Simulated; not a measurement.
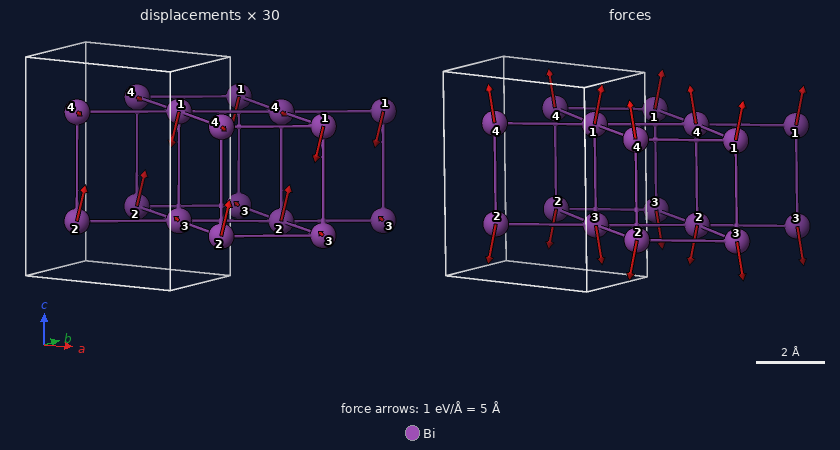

Left: a symmetric starting cell of Bi, with red arrows for the displacements applied to it (without the part that the change of the cell carries along). Right: the displaced structure with the computed forces. Besides, the cell is strained by +0.6 % along b, −2.0 % roughly along a, −7.0 % along [1 0 3] (volume −8.2 %). A ball-and-stick model of the cell of the calculation, repeated 2 × 2 × 1 with one cell outlined, seen slightly off an axis.

Level of theory: DFT PBEsol, scalar-relativistic, plane waves, PAW. (plane-wave cutoff 420 eV; k-point mesh 10 × 10 × 8; occupations gaussian; smearing width 0.1 eV; no spin polarisation)

**Where do the forces point?**

Atoms are displaced by up to 0.04 Å (root mean square over those that move 0.03 Å) relative to the cell: Bi2 0.04 Å along [1 0 3]. No relaxation follows. The starting cell wasn't computed here and needn't be at equilibrium, so the pressure needn't be due to the change alone. Some distances before and after: Bi–Bi 3.257 → 3.001 to 3.236 Å, Bi–Bi 3.243 → 3.208 Å. The space group stays P2_1/m (No. 11). The pressure is 4.0 GPa (not all of it need come from the change, since the unchanged cell can be under pressure at this level too). The principal stresses (compression positive) are 9.8 GPa along c and 1.1 GPa across it. The largest forces, 0.25 eV/Å, act on Bi1 and Bi2; on Bi1 it points along [1 0 3]. The forces mostly point back along the displacements (cosine −0.80).

Run time: the PBEsol single point behind this (4 atoms in its input) took 63 s of wall time on one thread (processor not recorded). The program was a development build.
